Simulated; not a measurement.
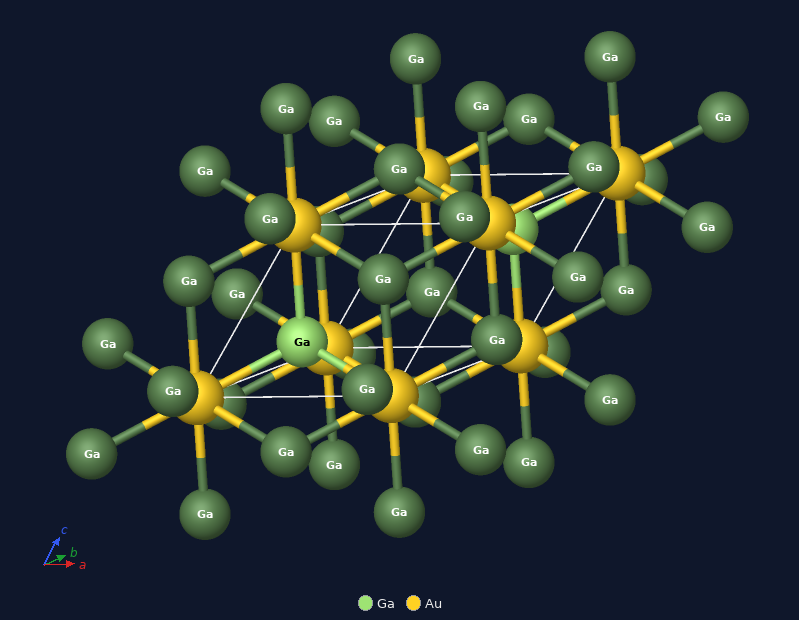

This ball-and-stick model is shown from a general direction. One simulation cell is framed, with atoms on its boundary repeated. Outside the box, the atoms bonded to those within are drawn, in fainter colours.

Input
```yaml
crystal:
  lattice:
    - [0.0, 2.93230932, 2.93230932]
    - [2.93230932, 0.0, 2.93230932]
    - [2.93230932, 2.93230932, 0.0]
  atoms:
    - { symbol: Ga, position: [0.25, 0.25, 0.25] }
    - { symbol: Ga, position: [0.75, 0.75, 0.75] }
    - { symbol: Au, position: [0.0, 0.0, 0.0] }
basis:
  ecutwfc: 500
kpoints:
  mp_grid: { grid: [12, 12, 12] }
hamiltonian:
  xc: r2scan
scf:
  occupations: { method: gaussian, width: 0.1 }
output:
  forces: true
  stress: true
  eigenvalues: true
```
Run as:
```sh
dft run input.yaml --threads 1 --pin off --max-ram 1331MiB --backend cpu --events-out ev --progress --plain --runs-dir out
```

Theory: DFT r2SCAN, scalar-relativistic, plane waves, PAW. Numerical settings: plane waves up to 500 eV, a 12×12×12 k-point grid, Gaussian smearing of 0.1 eV, no spin polarisation.

How large a gap does the method give, if there is one?

Answer. No gap: in this calculation bands cross the Fermi level.

Would the cell expand or shrink if it could?

Answer. The computed pressure is 14.0 GPa (compressed: it would expand).

The structure was taken from a structure as deposited in the Crystallography Open Database. The cell was then strained or its atoms displaced on purpose. The program was used for an electronic-structure calculation on it.

At this level of theory the run's own cell isn't at rest (compressed, at 14 GPa), so its distances can differ from those at equilibrium, the more so the softer the solid.

Timing: the r2SCAN single point behind this (3 atoms in its input) needed 6.2 s of wall time on one thread (processor not recorded). The program was a development build.
